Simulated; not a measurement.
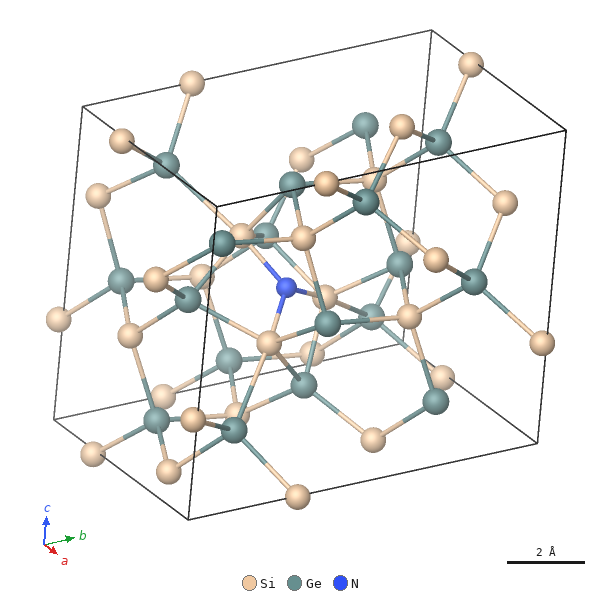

Structure drawing (ball-and-stick), viewed slightly off an axis. The supercell is drawn as a box. The host is SiGe, in a cell of 36 sites, and the cell carries a charge of -2.

Q: Identify the point defect.

A: An interstitial nitrogen atom. It is bonded to three Si at about 1.8 Å.

The numbers come from an electronic-structure code, DFT PBE, scalar-relativistic, plane waves, PAW, using an energy cutoff of 420 eV, k-grid 2×2×2, Gaussian smearing of 0.02 eV, collinear spins.

Q: Is the defect magnetic?

A: Yes, a net moment of 1.0 μB per cell in this solution.

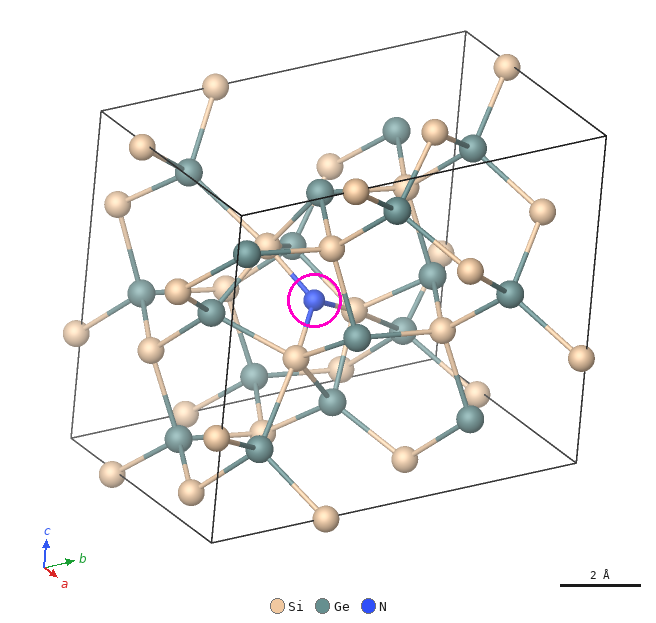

The same cell with a ring at the defect's site.

The atoms were relaxed in the host's cell with the program, DFT PBE, scalar-relativistic, plane waves, PAW.

The PBE relaxation behind this (37 atoms in its input) took 7.5 min (wall time) on 4 threads of virtual AMD Turin (Zen 5), with a peak memory of 3.3 GiB. The machine was shared with other jobs. The program was a development build.
